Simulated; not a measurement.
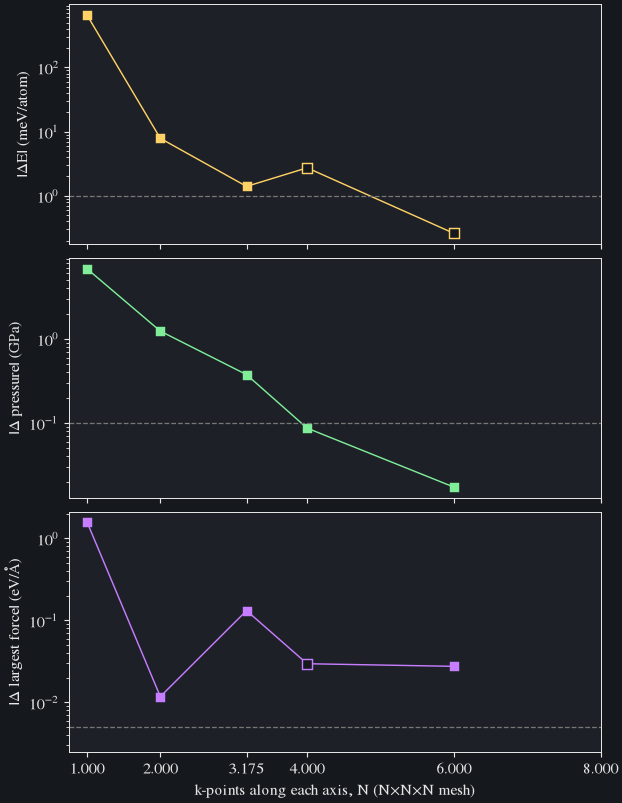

One cell, run at 6 values of the k-point mesh.
System: Ta2Si (P1, 6 atoms in the cell).
Method: DFT PBE, scalar-relativistic, plane waves, PAW; cutoff 420 eV, Gaussian smearing of 0.1 eV.
ΔE is the free energy less its value at the densest setting, 8×8×8.
Dashed lines or grey bands mark the tolerance: 1 meV/atom, 0.1 GPa and 0.005 eV/Å.
On logarithmic panels, open markers lie below the reference value and filled ones above.
The atoms sit off their equilibrium sites.

Q: From which setting is the free energy converged to 1 meV/atom?

A: The free energy is within 1 meV/atom of the densest setting's value from 6×6×6 on. It is off by 660 meV/atom at 1×1×1, 1.4 meV/atom at 4×4×2 and 2.7 meV/atom at 4×4×4. The system is metallic at this level, and the Fermi surface makes the k-point sum converge slowly and unevenly.

Q: How does the pressure behave (tolerance 0.1 GPa)?

A: The pressure is within 0.1 GPa of the densest setting's value from 4×4×4 on. It is off by 6.8 GPa at 1×1×1, 1.2 GPa at 2×2×2 and 0.38 GPa at 4×4×2 (always above it).

Q: And the largest force, to 0.005 eV/Å?

A: The largest force at the last setting but one, 6×6×6, is still more than 0.005 eV/Å from the densest setting's value, so the scan doesn't show it converged. It is off by 1.6 eV/Å at 1×1×1, 0.13 eV/Å at 4×4×2 and 0.028 eV/Å at 6×6×6.

Cost: 6 timed runs behind this (PBE single point; inputs of 6 atoms) needed 1.2 to 62 s of wall time each (median 7.1 s), on one thread of Intel Xeon at 2.7 GHz. Launch command: `dft run input.yaml --threads 1 --pin off --max-ram 2560MiB --backend cpu --events-out ev --progress --plain --runs-dir out`. The hosts were shared, so the times are rough. The program was a development build.
